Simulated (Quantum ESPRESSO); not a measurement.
# TiAl: geometry relaxation (part 2 of 3)

The same run, continued: TiAl (Pm, 2 atoms in the cell); Kohn-Sham DFT of a periodic cell, PBEsol, GBRV 1.5 PBEsol, no spin polarisation (Quantum ESPRESSO 7.5); cutoff 612.26 eV, 11×11×6 k-mesh, fermi-dirac of 0.05 eV. The structure derives from a Materials Project entry.

Geometry of the input (Å; fractional positions):
```
2.8673  0.0573  0.0000
-1.3840  2.4544  0.0000
0.0000  0.0000  4.6781
Ti 0.0000  0.0000  0.0000
Al 0.3333  0.6667  0.5000
```

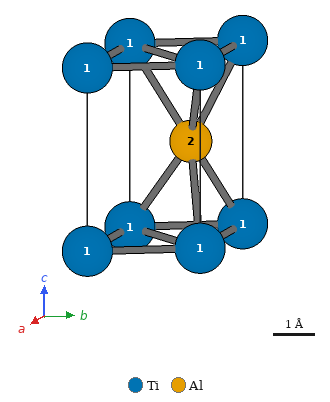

**Figure 1.** The structure as given in the input (ball-and-stick view of the cell of the calculation, seen slightly off an axis; atoms are numbered from 1 in the order of the input).

**Log, continued**
```
     iteration #  2     ecut=    45.00 Ry     beta= 0.50
     Davidson diagonalization with overlap
     ethr =  5.06E-09,  avg # of iterations =  1.0

     negative rho (up, down):  5.077E-04 0.000E+00

     total energy              =    -125.84647621 Ry
     estimated scf accuracy    <       0.00000013 Ry

     iteration #  3     ecut=    45.00 Ry     beta= 0.50
     Davidson diagonalization with overlap
     ethr =  8.93E-10,  avg # of iterations =  1.8

     negative rho (up, down):  5.077E-04 0.000E+00

     total energy              =    -125.84647621 Ry
     estimated scf accuracy    <       0.00000011 Ry

     iteration #  4     ecut=    45.00 Ry     beta= 0.50
     Davidson diagonalization with overlap
     ethr =  7.37E-10,  avg # of iterations =  1.5

     negative rho (up, down):  5.077E-04 0.000E+00

     total energy              =    -125.84647623 Ry
     estimated scf accuracy    <       0.00000001 Ry

     iteration #  5     ecut=    45.00 Ry     beta= 0.50
     Davidson diagonalization with overlap
     ethr =  6.87E-11,  avg # of iterations =  1.3

     negative rho (up, down):  5.077E-04 0.000E+00

     total energy              =    -125.84647623 Ry
     estimated scf accuracy    <          1.3E-10 Ry

     iteration #  6     ecut=    45.00 Ry     beta= 0.50
     Davidson diagonalization with overlap
     ethr =  8.42E-13,  avg # of iterations =  2.1

     negative rho (up, down):  5.077E-04 0.000E+00

     End of self-consistent calculation

     Number of k-points >= 100: set verbosity='high' to print the bands.

     the Fermi energy is    10.3503 ev

!    total energy              =    -125.84647623 Ry
     estimated scf accuracy    <          1.2E-11 Ry
     smearing contrib. (-TS)   =      -0.00163017 Ry
     internal energy E=F+TS    =    -125.84484606 Ry

     The total energy is F=E-TS. E is the sum of the following terms:
     one-electron contribution =     -63.47432669 Ry
     hartree contribution      =      36.35194073 Ry
     xc contribution           =     -22.14223500 Ry
     ewald contribution        =     -76.58022510 Ry

     convergence has been achieved in   6 iterations

     negative rho (up, down):  5.077E-04 0.000E+00

     Forces acting on atoms (cartesian axes, Ry/au):

     atom    1 type  1   force =    -0.00400082    0.00030031    0.00000000
     atom    2 type  2   force =     0.00400082   -0.00030031    0.00000000

     Total force =     0.005674     Total SCF correction =     0.000005

     Computing stress (Cartesian axis) and pressure

     negative rho (up, down):  5.077E-04 0.000E+00
          total   stress  (Ry/bohr**3)                   (kbar)     P=      -29.63
  -0.00018480  -0.00007554   0.00000000          -27.19      -11.11        0.00
  -0.00007554  -0.00014497   0.00000000          -11.11      -21.33        0.00
   0.00000000   0.00000000  -0.00027454            0.00        0.00      -40.39

     Energy error            =      4.5E-05 Ry
     Gradient error          =      4.0E-03 Ry/Bohr

     number of scf cycles    =   3
     number of bfgs steps    =   2

     energy             old  =    -125.8464313632 Ry
     energy             new  =    -125.8464762299 Ry

     CASE: energy            _new < energy            _old

     new trust radius        =       0.0079644242 bohr
     new conv_thr            =            1.8E-11 Ry

ATOMIC_POSITIONS (alat)
Ti              -0.0033311811        0.0002427372        0.0000000000
Al               0.0148758777        0.5769920962        0.8156121207

     NEW-OLD atomic charge density approx. for the potential

     Check: negative core charge=   -0.000008

     negative rho (up, down):  5.043E-04 0.000E+00

     Self-consistent Calculation

     iteration #  1     ecut=    45.00 Ry     beta= 0.50
     Davidson diagonalization with overlap
     ethr =  1.00E-06,  avg # of iterations =  4.0

     Threshold (ethr) on eigenvalues was too large:
     Diagonalizing with lowered threshold

     Davidson diagonalization with overlap
     ethr =  1.13E-08,  avg # of iterations =  2.4

     negative rho (up, down):  5.036E-04 0.000E+00

     total energy              =    -125.84653491 Ry
     estimated scf accuracy    <       0.00000170 Ry

     iteration #  2     ecut=    45.00 Ry     beta= 0.50
     Davidson diagonalization with overlap
     ethr =  1.14E-08,  avg # of iterations =  1.0

     negative rho (up, down):  5.031E-04 0.000E+00

     total energy              =    -125.84653503 Ry
     estimated scf accuracy    <       0.00000028 Ry

     iteration #  3     ecut=    45.00 Ry     beta= 0.50
     Davidson diagonalization with overlap
     ethr =  1.88E-09,  avg # of iterations =  1.4

     negative rho (up, down):  5.030E-04 0.000E+00

     total energy              =    -125.84653503 Ry
     estimated scf accuracy    <       0.00000009 Ry

     iteration #  4     ecut=    45.00 Ry     beta= 0.50
     Davidson diagonalization with overlap
     ethr =  6.07E-10,  avg # of iterations =  1.9

     negative rho (up, down):  5.029E-04 0.000E+00

     total energy              =    -125.84653505 Ry
     estimated scf accuracy    <       0.00000004 Ry

     iteration #  5     ecut=    45.00 Ry     beta= 0.50
     Davidson diagonalization with overlap
     ethr =  2.91E-10,  avg # of iterations =  1.0

     negative rho (up, down):  5.029E-04 0.000E+00

     total energy              =    -125.84653505 Ry
     estimated scf accuracy    <          2.5E-10 Ry

     iteration #  6     ecut=    45.00 Ry     beta= 0.50
     Davidson diagonalization with overlap
     ethr =  1.65E-12,  avg # of iterations =  2.9

     negative rho (up, down):  5.029E-04 0.000E+00

     total energy              =    -125.84653505 Ry
     estimated scf accuracy    <          4.6E-11 Ry

     iteration #  7     ecut=    45.00 Ry     beta= 0.50
     Davidson diagonalization with overlap
     ethr =  3.06E-13,  avg # of iterations =  1.6

     negative rho (up, down):  5.029E-04 0.000E+00

     End of self-consistent calculation

     Number of k-points >= 100: set verbosity='high' to print the bands.

     the Fermi energy is    10.3510 ev

!    total energy              =    -125.84653505 Ry
     estimated scf accuracy    <          6.0E-13 Ry
     smearing contrib. (-TS)   =      -0.00162582 Ry
     internal energy E=F+TS    =    -125.84490923 Ry

     The total energy is F=E-TS. E is the sum of the following terms:
     one-electron contribution =     -63.47365501 Ry
     hartree contribution      =      36.35162183 Ry
     xc contribution           =     -22.14219094 Ry
     ewald contribution        =     -76.58068512 Ry

     convergence has been achieved in   7 iterations

     negative rho (up, down):  5.029E-04 0.000E+00

     Forces acting on atoms (cartesian axes, Ry/au):

     atom    1 type  1   force =    -0.00336266    0.00027975    0.00000000
     atom    2 type  2   force =     0.00336266   -0.00027975    0.00000000

     Total force =     0.004772     Total SCF correction =     0.000000

     Computing stress (Cartesian axis) and pressure

     negative rho (up, down):  5.029E-04 0.000E+00
          total   stress  (Ry/bohr**3)                   (kbar)     P=      -29.79
  -0.00018713  -0.00006743   0.00000000          -27.53       -9.92        0.00
  -0.00006743  -0.00014400   0.00000000           -9.92      -21.18        0.00
   0.00000000   0.00000000  -0.00027629            0.00        0.00      -40.64

     Energy error            =      5.9E-05 Ry
     Gradient error          =      3.4E-03 Ry/Bohr

     number of scf cycles    =   4
     number of bfgs steps    =   3

     energy             old  =    -125.8464762299 Ry
     energy             new  =    -125.8465350533 Ry

     CASE: energy            _new < energy            _old

     new trust radius        =       0.0119466363 bohr
     new conv_thr            =            2.4E-11 Ry

ATOMIC_POSITIONS (alat)
Ti              -0.0055288414        0.0004151200        0.0000000000
Al               0.0170735380        0.5768197134        0.8156121207

     NEW-OLD atomic charge density approx. for the potential

     Check: negative core charge=   -0.000008

     negative rho (up, down):  5.719E-04 0.000E+00

     Self-consistent Calculation

     iteration #  1     ecut=    45.00 Ry     beta= 0.50
     Davidson diagonalization with overlap
     ethr =  1.00E-06,  avg # of iterations =  4.1

     Threshold (ethr) on eigenvalues was too large:
     Diagonalizing with lowered threshold

     Davidson diagonalization with overlap
     ethr =  2.50E-08,  avg # of iterations =  2.1

     negative rho (up, down):  5.710E-04 0.000E+00

     total energy              =    -125.84660399 Ry
     estimated scf accuracy    <       0.00000383 Ry

     iteration #  2     ecut=    45.00 Ry     beta= 0.50
     Davidson diagonalization with overlap
     ethr =  2.56E-08,  avg # of iterations =  1.0

     negative rho (up, down):  5.705E-04 0.000E+00

     total energy              =    -125.84660423 Ry
     estimated scf accuracy    <       0.00000066 Ry

     iteration #  3     ecut=    45.00 Ry     beta= 0.50
     Davidson diagonalization with overlap
     ethr =  4.39E-09,  avg # of iterations =  1.8

     negative rho (up, down):  5.703E-04 0.000E+00

     total energy              =    -125.84660421 Ry
     estimated scf accuracy    <       0.00000042 Ry

     iteration #  4     ecut=    45.00 Ry     beta= 0.50
     Davidson diagonalization with overlap
     ethr =  2.82E-09,  avg # of iterations =  1.7

     negative rho (up, down):  5.702E-04 0.000E+00

     total energy              =    -125.84660430 Ry
     estimated scf accuracy    <       0.00000006 Ry

     iteration #  5     ecut=    45.00 Ry     beta= 0.50
     Davidson diagonalization with overlap
     ethr =  3.87E-10,  avg # of iterations =  1.1

     negative rho (up, down):  5.701E-04 0.000E+00

     total energy              =    -125.84660430 Ry
     estimated scf accuracy    <          6.2E-10 Ry

     iteration #  6     ecut=    45.00 Ry     beta= 0.50
     Davidson diagonalization with overlap
     ethr =  4.11E-12,  avg # of iterations =  2.1

     negative rho (up, down):  5.701E-04 0.000E+00

     total energy              =    -125.84660430 Ry
     estimated scf accuracy    <          8.4E-11 Ry

     iteration #  7     ecut=    45.00 Ry     beta= 0.50
     Davidson diagonalization with overlap
     ethr =  5.61E-13,  avg # of iterations =  1.5

     negative rho (up, down):  5.701E-04 0.000E+00

     End of self-consistent calculation

     Number of k-points >= 100: set verbosity='high' to print the bands.

     the Fermi energy is    10.3519 ev

!    total energy              =    -125.84660430 Ry
     estimated scf accuracy    <          1.0E-12 Ry
     smearing contrib. (-TS)   =      -0.00161914 Ry
     internal energy E=F+TS    =    -125.84498516 Ry

     The total energy is F=E-TS. E is the sum of the following terms:
     one-electron contribution =     -63.47283282 Ry
     hartree contribution      =      36.35127694 Ry
     xc contribution           =     -22.14214174 Ry
     ewald contribution        =     -76.58128754 Ry

     convergence has been achieved in   7 iterations

     negative rho (up, down):  5.701E-04 0.000E+00

     Forces acting on atoms (cartesian axes, Ry/au):

     atom    1 type  1   force =    -0.00240928    0.00026952    0.00000000
     atom    2 type  2   force =     0.00240928   -0.00026952    0.00000000

     Total force =     0.003428     Total SCF correction =     0.000001

     Computing stress (Cartesian axis) and pressure

     negative rho (up, down):  5.701E-04 0.000E+00
          total   stress  (Ry/bohr**3)                   (kbar)     P=      -29.97
  -0.00019059  -0.00005531   0.00000000          -28.04       -8.14        0.00
  -0.00005531  -0.00014229   0.00000000           -8.14      -20.93        0.00
   0.00000000   0.00000000  -0.00027824            0.00        0.00      -40.93

     Energy error            =      6.9E-05 Ry
     Gradient error          =      2.4E-03 Ry/Bohr

     number of scf cycles    =   5
     number of bfgs steps    =   4

     energy             old  =    -125.8465350533 Ry
     energy             new  =    -125.8466043033 Ry

     CASE: energy            _new < energy            _old

     new trust radius        =       0.0179199545 bohr
     new conv_thr            =            2.4E-11 Ry

ATOMIC_POSITIONS (alat)
Ti              -0.0088231522        0.0007001230        0.0000000000
Al               0.0203678488        0.5765347104        0.8156121207

     NEW-OLD atomic charge density approx. for the potential

     Check: negative core charge=   -0.000008

     negative rho (up, down):  6.837E-04 0.000E+00

     Self-consistent Calculation

     iteration #  1     ecut=    45.00 Ry     beta= 0.50
     Davidson diagonalization with overlap
     ethr =  1.00E-06,  avg # of iterations =  4.8

     Threshold (ethr) on eigenvalues was too large:
     Diagonalizing with lowered threshold

     Davidson diagonalization with overlap
     ethr =  5.69E-08,  avg # of iterations =  1.6

     negative rho (up, down):  6.823E-04 0.000E+00

     total energy              =    -125.84666511 Ry
     estimated scf accuracy    <       0.00000865 Ry

     iteration #  2     ecut=    45.00 Ry     beta= 0.50
     Davidson diagonalization with overlap
     ethr =  5.76E-08,  avg # of iterations =  1.0

     negative rho (up, down):  6.816E-04 0.000E+00

     total energy              =    -125.84666564 Ry
     estimated scf accuracy    <       0.00000153 Ry

     iteration #  3     ecut=    45.00 Ry     beta= 0.50
     Davidson diagonalization with overlap
     ethr =  1.02E-08,  avg # of iterations =  1.9

     negative rho (up, down):  6.812E-04 0.000E+00

     total energy              =    -125.84666558 Ry
     estimated scf accuracy    <       0.00000132 Ry

     iteration #  4     ecut=    45.00 Ry     beta= 0.50
     Davidson diagonalization with overlap
     ethr =  8.81E-09,  avg # of iterations =  1.5

     negative rho (up, down):  6.810E-04 0.000E+00

     total energy              =    -125.84666582 Ry
     estimated scf accuracy    <       0.00000011 Ry

     iteration #  5     ecut=    45.00 Ry     beta= 0.50
     Davidson diagonalization with overlap
     ethr =  7.05E-10,  avg # of iterations =  1.5

     negative rho (up, down):  6.809E-04 0.000E+00

     total energy              =    -125.84666583 Ry
     estimated scf accuracy    <          1.4E-09 Ry

     iteration #  6     ecut=    45.00 Ry     beta= 0.50
     Davidson diagonalization with overlap
     ethr =  9.58E-12,  avg # of iterations =  2.1

     negative rho (up, down):  6.809E-04 0.000E+00

     total energy              =    -125.84666583 Ry
     estimated scf accuracy    <          1.3E-10 Ry

     iteration #  7     ecut=    45.00 Ry     beta= 0.50
     Davidson diagonalization with overlap
     ethr =  8.96E-13,  avg # of iterations =  1.7

     negative rho (up, down):  6.809E-04 0.000E+00

     End of self-consistent calculation

     Number of k-points >= 100: set verbosity='high' to print the bands.

     the Fermi energy is    10.3533 ev

!    total energy              =    -125.84666583 Ry
     estimated scf accuracy    <          2.2E-12 Ry
     smearing contrib. (-TS)   =      -0.00160880 Ry
     internal energy E=F+TS    =    -125.84505703 Ry

     The total energy is F=E-TS. E is the sum of the following terms:
     one-electron contribution =     -63.47192803 Ry
     hartree contribution      =      36.35096258 Ry
     xc contribution           =     -22.14209652 Ry
     ewald contribution        =     -76.58199507 Ry

     convergence has been achieved in   7 iterations

     negative rho (up, down):  6.809E-04 0.000E+00

     Forces acting on atoms (cartesian axes, Ry/au):

     atom    1 type  1   force =    -0.00099022    0.00029741    0.00000000
     atom    2 type  2   force =     0.00099022   -0.00029741    0.00000000

     Total force =     0.001462     Total SCF correction =     0.000002

     Computing stress (Cartesian axis) and pressure

     negative rho (up, down):  6.809E-04 0.000E+00
          total   stress  (Ry/bohr**3)                   (kbar)     P=      -30.19
  -0.00019612  -0.00003724   0.00000000          -28.85       -5.48        0.00
  -0.00003724  -0.00013941   0.00000000           -5.48      -20.51        0.00
   0.00000000   0.00000000  -0.00028006            0.00        0.00      -41.20
```

The PBEsol relaxation behind this (2 atoms in its input) took 2.1 min of wall time on 2 MPI ranks of Arm Neoverse V2. Launch command: `OMP_NUM_THREADS=1 mpirun -n 2 pw.x -nk 2 -in pw.in > pw.out`. The host was shared with other jobs.
